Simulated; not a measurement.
# YbY₇Cl₂₄ (cell with a defect): what the fields show

Input file:

```
crystal:
  lattice:
    - [-5.784249809, -6.0459210117, 6.7552125696]
    - [5.784249809, -6.0459210117, -6.7552125696]
    - [8.1948515726, 6.0459210117, 6.7805443444]
  atoms:
    - { symbol: Yb, position: [0.1665958888, 0.6665958888, 0.5], spin: 1.0 }
    - { symbol: "Y", position: [0.6665958888, 0.4165958888, 0.75] }
    - { symbol: "Y", position: [0.1665958888, 0.1665958888, 0.0] }
    - { symbol: "Y", position: [0.6665958888, 0.9165958888, 0.25] }
    - { symbol: "Y", position: [0.8334041112, 0.3334041112, 0.5] }
    - { symbol: "Y", position: [0.3334041112, 0.0834041112, 0.75] }
    - { symbol: "Y", position: [0.8334041112, 0.8334041112, 0.0] }
    - { symbol: "Y", position: [0.3334041112, 0.5834041112, 0.25] }
    - { symbol: Cl, position: [0.2976362464, 0.5117214295, 0.4347958336] }
    - { symbol: Cl, position: [0.7976362464, 0.2617214295, 0.6847958336] }
    - { symbol: Cl, position: [0.2976362464, 0.0117214295, 0.9347958336] }
    - { symbol: Cl, position: [0.7976362464, 0.7617214295, 0.1847958336] }
    - { symbol: Cl, position: [0.576925596, 0.1128404129, 0.3152041664] }
    - { symbol: Cl, position: [0.076925596, 0.8628404129, 0.5652041664] }
    - { symbol: Cl, position: [0.576925596, 0.6128404129, 0.8152041664] }
    - { symbol: Cl, position: [0.076925596, 0.3628404129, 0.0652041664] }
    - { symbol: Cl, position: [0.3890808748, 0.2073261327, 0.5964070075] }
    - { symbol: Cl, position: [0.8890808748, 0.9573261327, 0.8464070075] }
    - { symbol: Cl, position: [0.3890808748, 0.7073261327, 0.0964070075] }
    - { symbol: Cl, position: [0.8890808748, 0.4573261327, 0.3464070075] }
    - { symbol: Cl, position: [0.1109191252, 0.0426738673, 0.1535929925] }
    - { symbol: Cl, position: [0.6109191252, 0.7926738673, 0.4035929925] }
    - { symbol: Cl, position: [0.1109191252, 0.5426738673, 0.6535929925] }
    - { symbol: Cl, position: [0.6109191252, 0.2926738673, 0.9035929925] }
    - { symbol: Cl, position: [0.923074404, 0.1371595871, 0.4347958336] }
    - { symbol: Cl, position: [0.423074404, 0.8871595871, 0.6847958336] }
    - { symbol: Cl, position: [0.923074404, 0.6371595871, 0.9347958336] }
    - { symbol: Cl, position: [0.4230744041, 0.3871595871, 0.1847958336] }
    - { symbol: Cl, position: [0.2023637536, 0.7382785705, 0.3152041664] }
    - { symbol: Cl, position: [0.7023637536, 0.4882785705, 0.5652041664] }
    - { symbol: Cl, position: [0.2023637535, 0.2382785705, 0.8152041664] }
    - { symbol: Cl, position: [0.7023637535, 0.9882785705, 0.0652041664] }
  host:
    lattice:
      - [3.4947753454, -6.0459210117, 0.0063329437]
      - [3.4947753454, 6.0459210117, 0.0063329437]
      - [-2.2894744636, 0.0, 6.7615455133]
    atoms:
      - { symbol: "Y", position: [0.1665958888, 0.8334041112, 0.0] }
      - { symbol: "Y", position: [0.8334041112, 0.1665958888, 0.0] }
      - { symbol: Cl, position: [0.9465172631, 0.5719554207, 0.2207106505] }
      - { symbol: Cl, position: [0.4280445793, 0.0534827369, 0.7792893495] }
      - { symbol: Cl, position: [0.8037331402, 0.8037331402, 0.7781617497] }
      - { symbol: Cl, position: [0.1962668598, 0.1962668598, 0.2218382503] }
      - { symbol: Cl, position: [0.5719554207, 0.9465172631, 0.2207106505] }
      - { symbol: Cl, position: [0.0534827369, 0.4280445793, 0.7792893495] }
basis:
  ecutwfc: 420
  xc_grid: 2
kpoints:
  mp_grid: { grid: [2, 2, 2], shift: [0.5, 0.5, 0.5] }
hamiltonian:
  xc: pbe
scf:
  occupations: { method: gaussian, width: 0.02 }
  lower_state_search: "off"
output:
  forces: true
  stress: false
  eigenvalues: true
  populations: true
  hubbard: { sites: [{ species: Yb, l: f }] }
  charged_corrections:
    defect_position: [0.16659589, 0.66659589, 0.5]
    epsilon: [[5.8008, 0.0, -0.011], [0.0, 5.8094, 0.0], [-0.011, 0.0, 2.877]]
  write_density: true
  write_potential: true
  elf: true
  volumetric_format: npy
magnetization:
  spin_polarized: true
relax:
  adjacent_minimum: "off"
  f_tol: 0.03
  max_steps: 40
checkpoint:
  read: start.run
  write: ck
  compress: false
  write_wavefunctions: false
  write_every: 100000
```

Launched as:

```sh
dft run input.yaml --threads 8 --pin off --max-ram 14336MiB --backend cpu --events-out ev --progress --plain --runs-dir out
```

The fields are those of the relaxed geometry.

No Hubbard U on the f states and no spin–orbit coupling; spin-polarised.

The calculation used DFT PBE, scalar-relativistic, plane waves, PAW.

In a PAW calculation such maps are meaningful between the atoms, not at the nuclei.

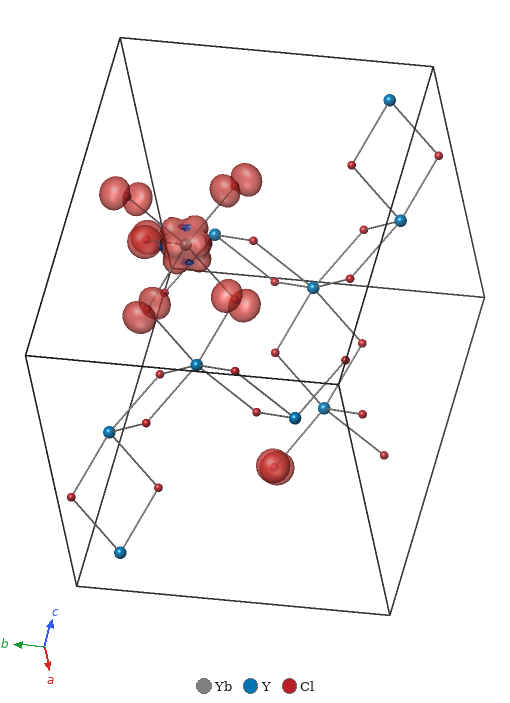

Figure 1. Isosurfaces of the spin density (up minus down) at +0.01 (red) and −0.01 e/Å³ (blue), seen at an oblique angle. Sticks mark near contacts.

Q: Describe the spin distribution.

A: The largest spin moments sit on Yb: +0.7 μB in one cell of 32 atoms: a single local moment. The cell of the calculation (32 atoms) carries 1.0 μB of net spin moment.

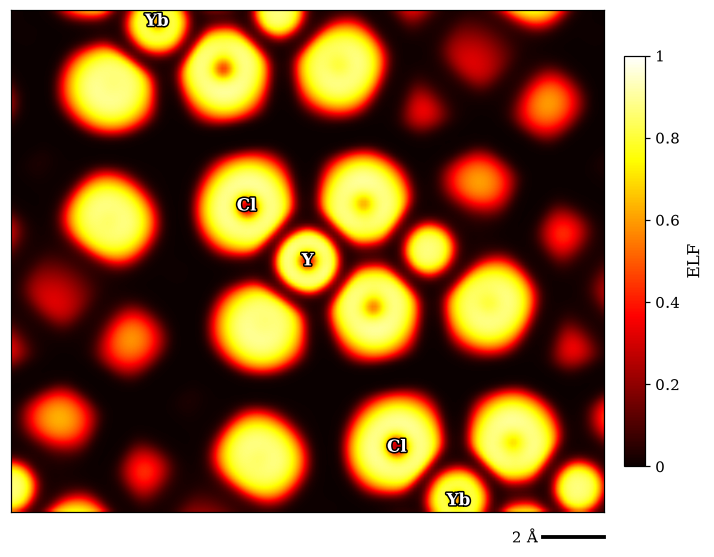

Figure 2. ELF on the (111) plane of the calculation cell.

Q: What do the fields say about this system?

A: The section cuts through Yb, Y and Cl sites.
Atoms just off the plane (Y, 0.7 Å away and Cl, 0.3 Å away) can leave unmarked features too.
Yb–Cl (2.64 Å): the ELF peaks at about 0.85 in the valence shell of Cl, 0.8 Å from its nucleus, and is about 0.25 at the midpoint (no localised pair shows between them).
Y–Cl (2.66 Å): the ELF peaks at about 0.85 in the valence shell of Cl, 0.8 Å from its nucleus, and is about 0.25 at the midpoint (a closed-shell, largely ionic contact).
The features right at Yb and Y lie inside the PAW spheres, where the map follows smoothed inner orbitals and isn't to be read closely.

Timing: the PBE relaxation behind this (32 atoms in its input) took 3.1 min of wall time on 8 threads of Arm Neoverse V1, with a peak memory of 6.3 GiB. The machine was shared, so the time is rough. The program was a development build.
